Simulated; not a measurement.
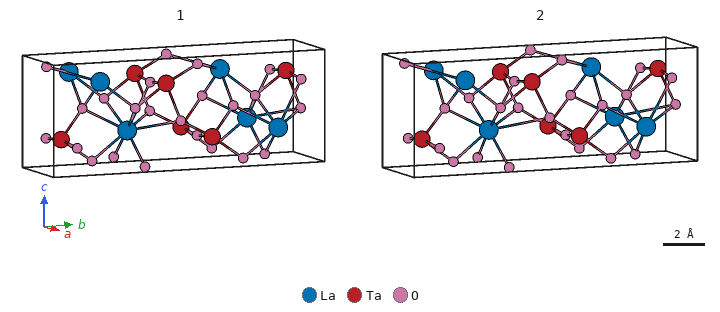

Two geometries of crystalline LaTaO4 (built on the LaTaO4-type type): one is the relaxed structure, the other was perturbed away from it. The picture is a ball-and-stick view of the conventional cell (2 times the calculation's cell), seen slightly off an axis. Lengths and directions refer to the drawn axes.

The calculation used DFT r2SCAN, scalar-relativistic, plane waves, PAW. Set-up: plane-wave cutoff 500 eV; k-point mesh 6 × 6 × 4; occupations gaussian; smearing width 0.05 eV; no spin polarisation.

Question: Which is the distorted one, and what does the distortion cost?

Answer: Structure 2 is the perturbed one. The volume is changed by +7.0 %. The cell's shape and the atoms are relaxed at that volume. The drawn cell changes as follows: a 3.952 → 3.985 Å (+0.8 %), b 14.712 → 15.398 Å (+4.7 %), c 5.649 → 5.727 Å (+1.4 %); the volume changes by +7.0 %. The largest moves relative to the cell, 0.17 Å, are those of O atoms. Largest moves by element: O 0.17 Å, La 0.15 Å, Ta 0.02 Å. Near-neighbour distances before and after: La–O 2.927 → 3.242 Å, La–O 2.680 → 2.760 Å, O–Ta 2.041 → 2.104 Å, La–O 2.535 → 2.598 Å. The space group stays Cmc2_1 (No. 36). It costs 22.5 meV per atom. Pressure: 0.0 GPa before, −6.9 GPa after.

Timing: of two timed runs behind this (r2SCAN fixed-volume relaxation; inputs of 12 atoms), the shorter took 2.5 min of wall time and the longer 3.9 min, on 4 threads of Arm Neoverse V2. Launch command: `dft run input.yaml --threads 4 --pin off --max-ram 8192MiB --backend cpu --events-out ev --progress --plain --runs-dir out`. The hosts were shared, and the program was a development build.
